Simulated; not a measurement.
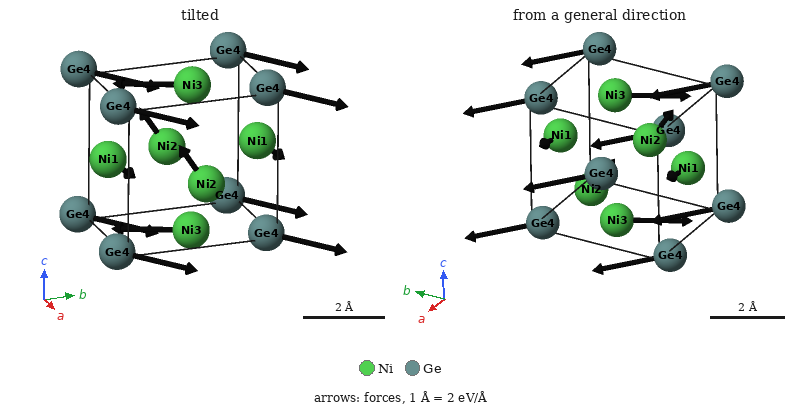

The figure gives a spheres-only picture of the atoms, viewed slightly off an axis and from a general direction. Atoms at the boundary of the simulation cell (the box) are drawn once for each face, edge or corner they touch. The arrows are the computed forces on the atoms.

System: Ni₃Ge. Computational set-up: DFT PBEsol, scalar-relativistic, plane waves, PAW, a 420 eV plane-wave basis, k-point mesh 14×14×14, Gaussian smearing of 0.15 eV, no spin polarisation (a spin-restricted run, not always the ground state).

Question: Are the atoms in equilibrium?

Answer: No. The atoms still feel forces of up to about 3.5 eV/Å, far above a usual threshold of 0.01 to 0.03 eV/Å.

Question: How do the mean forces compare between the elements?

Answer: Mean magnitudes: about Ni 2.1 eV/Å, Ge 3.5 eV/Å.

Provenance: a structure listed in the Materials Project. The cell was then strained or its atoms displaced on purpose. The program was used for an electronic-structure calculation on it.

Run time: the PBEsol single point behind this (4 atoms in its input) took 53 s on 2 threads of AMD EPYC 9R45 (Zen 5), with a peak memory of 2.2 GiB. Launch command: `dft run input.yaml --threads 2 --pin off --max-ram 5120MiB --backend cpu --events-out ev --progress --plain --runs-dir out`. The host was shared, and the program was a development build.
